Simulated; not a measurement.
System: CaS, space group Fm-3m (No. 225).

Starting cell:
```xyz
2
Lattice="0.0000 2.8430 2.8430 2.8430 0.0000 2.8430 2.8430 2.8430 0.0000" Properties=species:S:1:pos:R:3 pbc="T T T"
Ca    0.0000    0.0000    0.0000
S     2.8430    2.8430    2.8430
```

How it was computed, with an electronic-structure code: volume and cell lengths of one structure relaxed by several density functionals; plane waves with PAW datasets, Γ-centred k mesh. All runs: no spin polarisation.

```json
{"setting": "occupations", "value": "Gaussian"}
{"setting": "smearing width", "value": "0.02 eV"}
```

The space group named is that of the starting cell.

What does the calculation give for the volume by functional? The cases: PBE+D3(BJ); LDA; PBE.

LDA gives 21.54 Å³/atom, PBE+D3(BJ) 22.36 Å³/atom and PBE 23.30 Å³/atom. The gap on the k mesh, in eV, is 2.286 for PBE+D3(BJ), 1.974 for LDA and 2.382 for PBE.

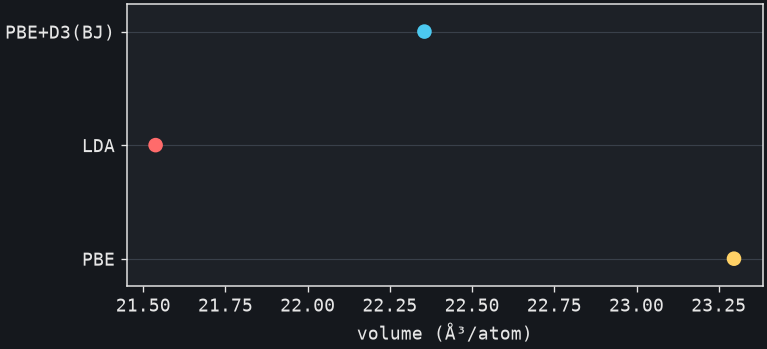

Timing: 3 of the runs behind this (inputs of 2 atoms) needed 3.8 to 4.5 s of wall time each, on one thread of Arm Neoverse V2. The hosts were shared, and the program was a development build.
